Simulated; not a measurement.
## B2P: geometry relaxation (part 2 of 2)

The same run, continued: B2P (P6₃/mmc, 6 atoms in the cell); DFT r2SCAN, scalar-relativistic, plane waves, PAW, no spin polarisation; cutoff 500 eV, 12×12×10 k-mesh, Gaussian smearing of 0.1 eV. The structure was made by swapping elements on the sites of another compound; it need not be a known phase. It belongs to a series of runs on one base structure; here: Bi -> P, In -> B on all its sites, cell and atoms relaxed.

Geometry of the input (Å; fractional positions):
```
4.0937  0.0000  0.0000
-2.0469  3.5453  0.0000
0.0000  0.0000  3.8287
B  0.0000  0.0000  0.0000
B  0.0000  0.0000  0.5000
B  0.3333  0.6667  0.7500
B  0.6667  0.3333  0.2500
P  0.3333  0.6667  0.2500
P  0.6667  0.3333  0.7500
```

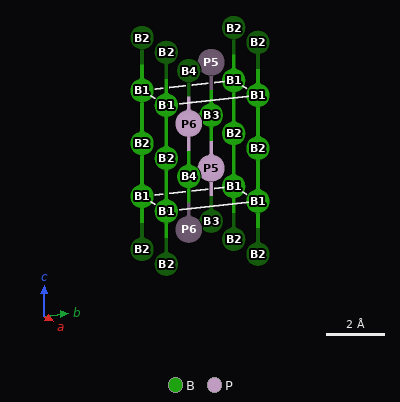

The geometry at step 5 of the log (ball-and-stick view of the cell of the calculation, seen slightly off an axis; neighbours outside the cell are drawn fainter; atoms are numbered from 1 in the order of the input).

## What the program printed, continued
```
SCF iter   1: F=—  HF=-2135.125916 eV  |F-HF|=—  |Δ(HF+E_count)|=         —  Δρ=1.76e-4  dr2=1.64e-5  dr2_τ=3.40e-6  ethr=7.17e-8  ⟨swp⟩=2.0  Hψ=12760  notcnv=0
preconditioner: auto → none  [metal: Δε(μ)=0.008 eV  Ē_g=9.674 eV  σ=0.100 eV  W_gap=0.05  n_scr=8 (ndim 8)  ℏωp=22.5 eV  f_vac=0.000  D(μ)=1.34/eV (n_scr^D=8)]
SCF iter   2: F=—  HF=-2135.125932 eV  |F-HF|=—  |Δ(HF+E_count)|=   1.58e-5  Δρ=7.06e-5  dr2=2.33e-6  dr2_τ=9.82e-8  ethr=7.17e-8  ⟨swp⟩=2.0  Hψ=3177  notcnv=0
SCF iter   3: F=—  HF=-2135.125932 eV  |F-HF|=—  |Δ(HF+E_count)|=   1.07e-7  Δρ=3.30e-5  dr2=7.40e-7  dr2_τ=3.17e-8  ethr=1.06e-8  ⟨swp⟩=2.4  Hψ=2950  notcnv=0
SCF iter   4: F=-2135.125932 eV  HF=-2135.125932 eV  |F-HF|=1.11e-8  |Δ(HF+E_count)|=   5.28e-8  Δρ=8.71e-6  dr2=2.78e-8  dr2_τ=8.21e-10  ethr=1.49e-9  ⟨swp⟩=9.4  Hψ=13076  notcnv=0
SCF 9 converged in 4 iterations: F = -2135.125932 eV  dr2 = 2.78e-8
relax step   9: F+E_penalty+E_count = -2135.12593179 eV  Δ(F+E_penalty+E_count) = -1.257e-4 eV  max|allowed force component| = 1.496e-16 eV/Å  Δτ_max = 0.0000 Å  P = -0.065 GPa  Ω = 60.126 Å³  energy of the carried Pulay correction = -6.816e-4 eV  (4 SCF iters, dr2 threshold 3.28e-7 eV, accepted)
Basis set: ecut = 500 eV, 1519 PW (Γ), exchange–correlation on 128×128×108 points (64 copies of the dense FFT grid, shifted against one another)
Initial wavefunctions: pseudopotential atomic-orbital guess (no wavefunctions were taken with the density)
iter 1 solved again at ethr=3.95e-7 eV; its pass at ethr=3.10e-3 eV (dr2=8.69e-5 eV) is discarded
SCF iter   1: F=—  HF=-2135.126967 eV  |F-HF|=—  |Δ(HF+E_count)|=         —  Δρ=9.22e-5  dr2=4.82e-7  dr2_τ=2.31e-6  ethr=3.95e-7  ⟨swp⟩=3.0  Hψ=16914  notcnv=0
preconditioner: auto → none  [metal: Δε(μ)=0.008 eV  Ē_g=9.673 eV  σ=0.100 eV  W_gap=0.04  n_scr=8 (ndim 8)  ℏωp=22.5 eV  f_vac=0.000  D(μ)=1.34/eV (n_scr^D=8)]
SCF iter   2: F=—  HF=-2135.126976 eV  |F-HF|=—  |Δ(HF+E_count)|=   8.33e-6  Δρ=4.83e-5  dr2=1.30e-7  dr2_τ=8.51e-8  ethr=2.19e-9  ⟨swp⟩=2.0  Hψ=3224  notcnv=0
SCF iter   3: F=—  HF=-2135.126979 eV  |F-HF|=—  |Δ(HF+E_count)|=   3.11e-6  Δρ=7.26e-6  dr2=5.76e-8  dr2_τ=1.99e-9  ethr=5.93e-10  ⟨swp⟩=2.0  Hψ=3226  notcnv=0
SCF iter   4: F=—  HF=-2135.126979 eV  |F-HF|=—  |Δ(HF+E_count)|=   1.89e-8  Δρ=2.64e-6  dr2=3.38e-9  dr2_τ=1.79e-10  ethr=2.62e-10  ⟨swp⟩=2.3  Hψ=2937  notcnv=0
SCF iter   5: F=-2135.126979 eV  HF=-2135.126979 eV  |F-HF|=2.09e-10  |Δ(HF+E_count)|=   5.66e-9  Δρ=5.86e-7  dr2=1.40e-10  dr2_τ=8.47e-12  ethr=1.09e-12  ⟨swp⟩=6.2  Hψ=12337  notcnv=0
SCF 10 converged in 5 iterations: F = -2135.126979 eV  dr2 = 1.40e-10
relax step  10: F+E_penalty+E_count = -2135.12697894 eV  Δ(F+E_penalty+E_count) = -1.047e-3 eV  max|allowed force component| = 1.958e-16 eV/Å  Δτ_max = 0.0000 Å  P = -0.051 GPa  Ω = 60.126 Å³  stress off target by 6.74e-2 GPa  SCF on the basis re-selected at this cell (its energy is not comparable with the rows above)  (5 SCF iters)
```

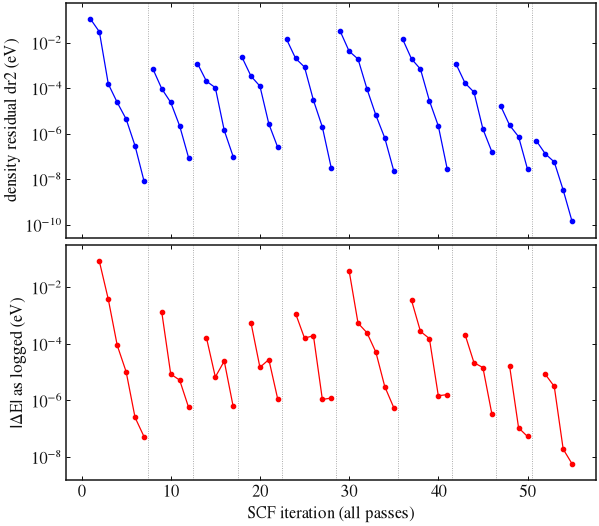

Convergence of the self-consistent field: density residual dr2 and size of the energy change against the SCF iteration. The dotted lines part the SCF passes of the relaxation: geometry steps, rejected trials and re-solves on a re-selected basis. The 10 passes take 4 to 7 iterations each, 55 in all.

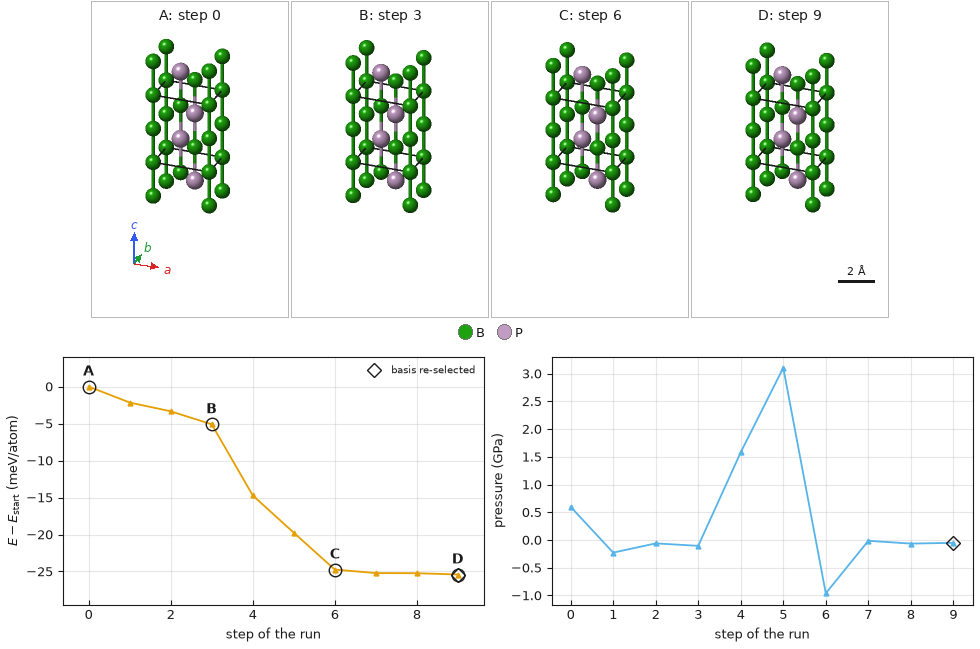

Frames of the relaxation (ball-and-stick view of the cell of the calculation, with bonded neighbours outside it, seen slightly off an axis) above the curves, on which the letters mark them (the first geometry is step 0 here and step 1 in the log).

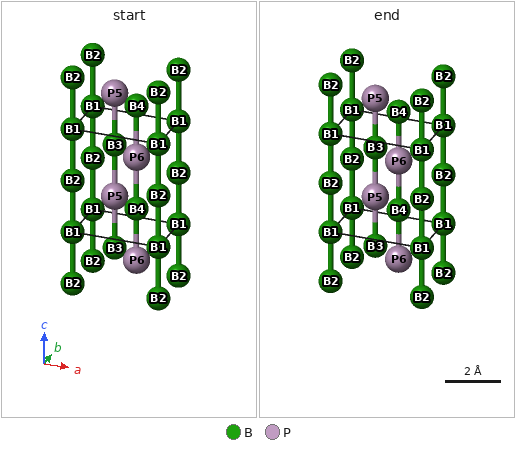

Before (left) and after (right) the relaxation, at one scale (ball-and-stick view of the cell of the calculation, with bonded neighbours outside it, seen slightly off an axis). No atom moves by more than 0.005 Å relative to the cell. The volume changes by +8.2 %, with a = b 4.094 → 4.360 Å (+6.5 %), c 3.829 → 3.652 Å (−4.6 %). Distances before and after: B1–B2 1.914 → 1.826 Å, B3–P5 1.914 → 1.826 Å. The space group stays P6_3/mmc (No. 194). Over 8 geometry steps the energy falls by 25.2 meV per atom. All forces vanish by symmetry, so only the cell relaxes. Pressure: 0.60 GPa at the start and −0.05 GPa at the end. A last SCF at the same geometry on a re-selected plane-wave basis shifts the energy by −0.2 meV per atom. (Atoms are counted from 1 in the order of the input.)

```
basis re-selected at this cell: Δ(F+E_penalty+E_count) = -1.047e-3 eV, ΔP = +0.014 GPa vs the last step (what re-selecting the basis moved, of the pressure what is left beyond the Pulay correction that the steps carried, after the strain that the cell walked since its last selection, with what the two solves' SCF thresholds leave and, on support functions, any second-order correction that the steps lacked; it is no measure of the basis error at this ecutwfc). The dense FFT grid was sized anew with the basis: this SCF ran on 32×32×27 points, the steps before it on 30×30×30, so part of this shift can come from that change (see relax.cell in the input reference). This SCF's stress stands 6.74e-2 GPa from its target on what of the cell is left free (relax.cell.stress_tol is 1.00e-1 GPa) and its largest allowed force component is 1.96e-16 eV/Å (relax.f_tol is 1.00e-2 eV/Å): within both
SCF converged after 5 iterations
Free energy (F): -2135.126979 eV
Harris-Foulkes:  -2135.126979 eV  (|F-HF|=2.09e-10)
Internal energy: -2135.120296 eV  (E = F + TS)
E sigma→0 (E₀):  -2135.123637 eV
Entropy (-TS):   -0.006683 eV (-1.114 meV/atom)
Fermi energy:    10.414954 eV
--- Per-component energies (eV) ---
  E_band       = 74.929530
  E_kinetic    = 320.577257
  E_local      = -99.810275  (includes V_loc(G=0)·N_el)
  E_nonlocal   = 115.369613
  E_hartree    = 20.575099
  E_xc         = -237.848339
  E_vxc        = -290.931685  (∫ρ·V_xc dr)
  E_paw        = -1470.902081  (= ΣΔE_a)
  E_vpaw       = -26.069555  (= ΣTr[D̂ρ^β])
  E_aug_tail   = -0.000003  (compensation charges beyond the density's cutoff)
  E_vtau       = 14.643934  (kinetic-family band-sum trace: ∫τ·v_τ [+ j·A + Jᵃ·Aᵃ] dr)
  E_ewald      = -782.826114
  E_core_change = -0.255453  (= ΣΔE_core)
  E_smearing   = -0.006683  (= −TS)
  E_closure    = 0.000000  (closes the sum)
  Σ components = -2135.126979   (vs F -2135.126979, Δ=0.00e0)
--- Forces (eV/Å), atoms counted from 1 ---
  atom   1  B     -0.00000000     0.00000000     0.00000000
  atom   2  B      0.00000000     0.00000000    -0.00000000
  atom   3  B      0.00000000    -0.00000000     0.00000000
  atom   4  B     -0.00000000     0.00000000    -0.00000000
  atom   5  P      0.00000000    -0.00000000     0.00000000
  atom   6  P     -0.00000000     0.00000000    -0.00000000
  max |Σ_I F_I| component: 4.63e-17 eV/Å
--- Stress (GPa, compression-positive) ---
       -0.043190       0.000000       0.000000
        0.000000      -0.043190      -0.000000
        0.000000      -0.000000      -0.067422
  P = ⅓ Tr σ = -0.0513 GPa (-0.513 kbar)
--- Band table (eV; the first three rows and the last of 114) ---
  k-point 0: bands = ["-6.8072", "-0.1779", "2.0711", "2.6285", "3.8594", "3.8594", "4.0637", "4.7778", "4.7778", "5.5287", "9.6011", "13.0278", "13.0278", "13.6101", "14.5018", "14.8912", "14.8912"]
  k-point 1: bands = ["-6.7088", "-0.3429", "1.5057", "2.6863", "3.9691", "3.9691", "4.7300", "4.8894", "4.8894", "5.3135", "9.6051", "12.2092", "12.2092", "13.5572", "13.5572", "14.0301", "14.8275"]
  k-point 2: bands = ["-6.4141", "-1.0837", "1.1198", "2.8472", "4.2976", "4.2976", "4.7745", "5.2234", "5.2234", "5.4129", "10.0646", "10.7033", "10.7033", "11.8291", "11.8291", "15.0839", "15.6672"]
  k-point 113: bands = ["-2.7164", "-2.7164", "-0.5484", "-0.5484", "0.4646", "0.4646", "8.5846", "8.5846", "8.6044", "8.6044", "8.7543", "8.7543", "15.5091", "15.5091", "15.5179", "15.5179", "15.7142"]
--- Relaxed structure (9 steps of the walk, 9 accepted, 1 SCFs on fresh bases) ---
  F+E_penalty+E_count = -2135.12697894 eV   max|allowed force component| = 1.958e-16 eV/Å   (the final SCF, on the basis selected at the relaxed cell)
  cell:  # Å, volume = 60.1258 Å³
    - [4.360284678502741, -8.746536374104595e-33, 0.0]
    - [-2.1801423392513706, 3.776117299315438, 0.0]
    - [0.0, 0.0, 3.6517450293133007]
  atoms:
    - { symbol: B, position: [1.5132263638293926e-34, 1.886244712307409e-34, 8.73310671663687e-38] }
    - { symbol: B, position: [1.1225851537197424e-34, 1.6146254737351421e-34, 0.5000000000000001] }
    - { symbol: B, position: [0.3333333333333333, 0.6666666666666666, 0.7500000000000001] }
    - { symbol: B, position: [0.6666666666666666, 0.3333333333333333, 0.25000000000000006] }
    - { symbol: P, position: [0.3333333333333333, 0.6666666666666666, 0.25000000000000006] }
    - { symbol: P, position: [0.6666666666666666, 0.3333333333333333, 0.7500000000000001] }
```

## Trajectory as extended XYZ (Å, eV, eV/Å), 10 frames, from step=1 to step=10
```
6
Lattice="4.0937 0.0000 0.0000 -2.0469 3.5453 0.0000 0.0000 0.0000 3.8287" Properties=species:S:1:pos:R:3:forces:R:3 step=1 energy=-2134.97452 pressure_GPa=0.60
B     0.0000    0.0000    0.0000    0.0000   0.0000   0.0000
B     0.0000    0.0000    1.9143    0.0000   0.0000   0.0000
B     0.0000    2.3635    2.8715    0.0000   0.0000   0.0000
B     2.0469    1.1818    0.9572    0.0000   0.0000   0.0000
P     0.0000    2.3635    0.9572    0.0000   0.0000   0.0000
P     2.0469    1.1818    2.8715    0.0000   0.0000   0.0000
6
Lattice="4.1211 0.0000 0.0000 -2.0606 3.5690 0.0000 0.0000 0.0000 3.8174" Properties=species:S:1:pos:R:3:forces:R:3 step=2 energy=-2134.98747 pressure_GPa=-0.23
B     0.0000    0.0000    0.0000    0.0000   0.0000   0.0000
B     0.0000    0.0000    1.9087    0.0000   0.0000   0.0000
B     0.0000    2.3793    2.8630    0.0000   0.0000   0.0000
B     2.0606    1.1897    0.9543    0.0000   0.0000   0.0000
P     0.0000    2.3793    0.9543    0.0000   0.0000   0.0000
P     2.0606    1.1897    2.8630    0.0000   0.0000   0.0000
6
Lattice="4.1429 0.0000 0.0000 -2.0715 3.5879 0.0000 0.0000 0.0000 3.7966" Properties=species:S:1:pos:R:3:forces:R:3 step=3 energy=-2134.99458 pressure_GPa=-0.06
B     0.0000    0.0000    0.0000    0.0000   0.0000   0.0000
B     0.0000    0.0000    1.8983    0.0000   0.0000   0.0000
B     0.0000    2.3919    2.8475    0.0000   0.0000   0.0000
B     2.0715    1.1960    0.9492    0.0000   0.0000   0.0000
P     0.0000    2.3919    0.9492    0.0000   0.0000   0.0000
P     2.0715    1.1960    2.8475    0.0000   0.0000   0.0000
6
Lattice="4.1755 0.0000 0.0000 -2.0878 3.6161 0.0000 0.0000 0.0000 3.7692" Properties=species:S:1:pos:R:3:forces:R:3 step=4 energy=-2135.00513 pressure_GPa=-0.11
B     0.0000    0.0000    0.0000    0.0000   0.0000   0.0000
B     0.0000    0.0000    1.8846    0.0000   0.0000   0.0000
B     0.0000    2.4108    2.8269    0.0000   0.0000   0.0000
B     2.0878    1.2054    0.9423    0.0000   0.0000   0.0000
P     0.0000    2.4108    0.9423    0.0000   0.0000   0.0000
P     2.0878    1.2054    2.8269    0.0000   0.0000   0.0000
6
Lattice="4.2356 0.0000 0.0000 -2.1178 3.6681 0.0000 0.0000 0.0000 3.7006" Properties=species:S:1:pos:R:3:forces:R:3 step=5 energy=-2135.06285 pressure_GPa=1.58
B     0.0000    0.0000    0.0000    0.0000   0.0000   0.0000
B     0.0000    0.0000    1.8503    0.0000   0.0000   0.0000
B     0.0000    2.4454    2.7755    0.0000   0.0000   0.0000
B     2.1178    1.2227    0.9252    0.0000   0.0000   0.0000
P     0.0000    2.4454    0.9252    0.0000   0.0000   0.0000
P     2.1178    1.2227    2.7755    0.0000   0.0000   0.0000
6
Lattice="4.3933 0.0000 0.0000 -2.1967 3.8048 0.0000 0.0000 0.0000 3.6006" Properties=species:S:1:pos:R:3:forces:R:3 step=6 energy=-2135.09306 pressure_GPa=3.10
B     0.0000    0.0000    0.0000    0.0000   0.0000   0.0000
B     0.0000    0.0000    1.8003    0.0000   0.0000   0.0000
B     0.0000    2.5365    2.7004    0.0000   0.0000   0.0000
B     2.1967    1.2683    0.9001    0.0000   0.0000   0.0000
P     0.0000    2.5365    0.9001    0.0000   0.0000   0.0000
P     2.1967    1.2683    2.7004    0.0000   0.0000   0.0000
6
Lattice="4.3506 0.0000 0.0000 -2.1753 3.7677 0.0000 0.0000 0.0000 3.6682" Properties=species:S:1:pos:R:3:forces:R:3 step=7 energy=-2135.12297 pressure_GPa=-0.96
B     0.0000    0.0000    0.0000    0.0000   0.0000   0.0000
B     0.0000    0.0000    1.8341    0.0000   0.0000   0.0000
B     0.0000    2.5118    2.7512    0.0000   0.0000   0.0000
B     2.1753    1.2559    0.9171    0.0000   0.0000   0.0000
P     0.0000    2.5118    0.9171    0.0000   0.0000   0.0000
P     2.1753    1.2559    2.7512    0.0000   0.0000   0.0000
6
Lattice="4.3639 0.0000 0.0000 -2.1819 3.7792 0.0000 0.0000 0.0000 3.6494" Properties=species:S:1:pos:R:3:forces:R:3 step=8 energy=-2135.12581 pressure_GPa=-0.01
B     0.0000    0.0000    0.0000    0.0000   0.0000   0.0000
B     0.0000    0.0000    1.8247    0.0000   0.0000   0.0000
B     0.0000    2.5195    2.7371    0.0000   0.0000   0.0000
B     2.1819    1.2597    0.9124    0.0000   0.0000   0.0000
P     0.0000    2.5195    0.9124    0.0000   0.0000   0.0000
P     2.1819    1.2597    2.7371    0.0000   0.0000   0.0000
6
Lattice="4.3603 0.0000 0.0000 -2.1801 3.7761 0.0000 0.0000 0.0000 3.6517" Properties=species:S:1:pos:R:3:forces:R:3 step=9 energy=-2135.12593 pressure_GPa=-0.07
B     0.0000    0.0000    0.0000    0.0000   0.0000   0.0000
B     0.0000    0.0000    1.8259    0.0000   0.0000   0.0000
B     0.0000    2.5174    2.7388    0.0000   0.0000   0.0000
B     2.1801    1.2587    0.9129    0.0000   0.0000   0.0000
P     0.0000    2.5174    0.9129    0.0000   0.0000   0.0000
P     2.1801    1.2587    2.7388    0.0000   0.0000   0.0000
6
Lattice="4.3603 0.0000 0.0000 -2.1801 3.7761 0.0000 0.0000 0.0000 3.6517" Properties=species:S:1:pos:R:3:forces:R:3 step=10 energy=-2135.12698 pressure_GPa=-0.05
B     0.0000    0.0000    0.0000    0.0000   0.0000   0.0000
B     0.0000    0.0000    1.8259    0.0000   0.0000   0.0000
B     0.0000    2.5174    2.7388    0.0000   0.0000   0.0000
B     2.1801    1.2587    0.9129    0.0000   0.0000   0.0000
P     0.0000    2.5174    0.9129    0.0000   0.0000   0.0000
P     2.1801    1.2587    2.7388    0.0000   0.0000   0.0000
```

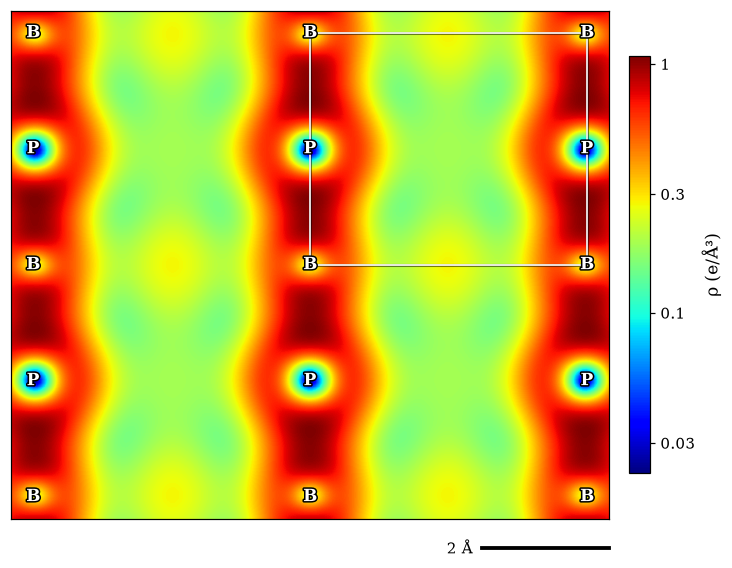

Valence pseudo-density on the (100) plane of the conventional cell. B–P (1.83 Å): ρ at the midpoint is about 1.1 e/Å³. Away from the nuclei the density in this plane falls to 0.15 e/Å³ at its lowest. The plotted fields are those of the smooth pseudo-waves, so they aren't physical inside the PAW spheres.

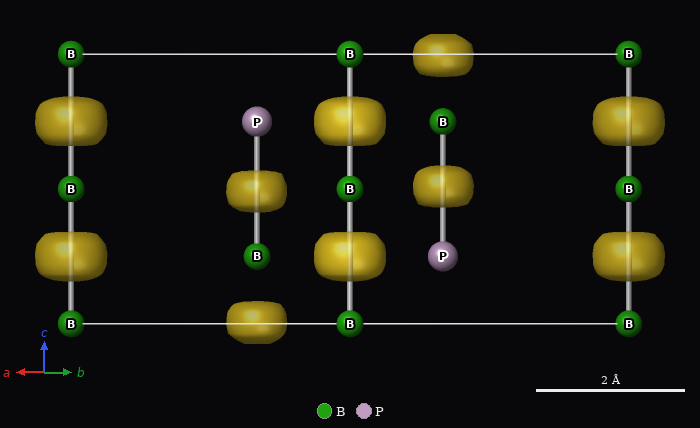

Isosurface of the electron localisation function at 0.85 (yellow), seen along [110]. Core shells and regions of very low density are left out. Sticks mark near contacts. The outline is the cell set on symmetry axes. The ELF exceeds this value in two regions between bonded B–B atoms (shared pairs) and four regions between bonded B–P atoms (shared pairs), counted in one cell of 6 atoms. Profiles from the grid: B–B (1.83 Å): the ELF peaks at about 0.95 between the atoms (localised, shared-pair bonding).

Cost: the r2SCAN cell relaxation behind this (6 atoms in its input) took 4.9 min of wall time on one thread of Arm Neoverse N1, with a peak memory of 0.54 GiB. Command: `dft run input.yaml --threads 1 --pin off --max-ram 2560MiB --backend cpu --events-out ev --progress --plain --runs-dir out`. The host was shared, so the time is rough. The program was a development build.
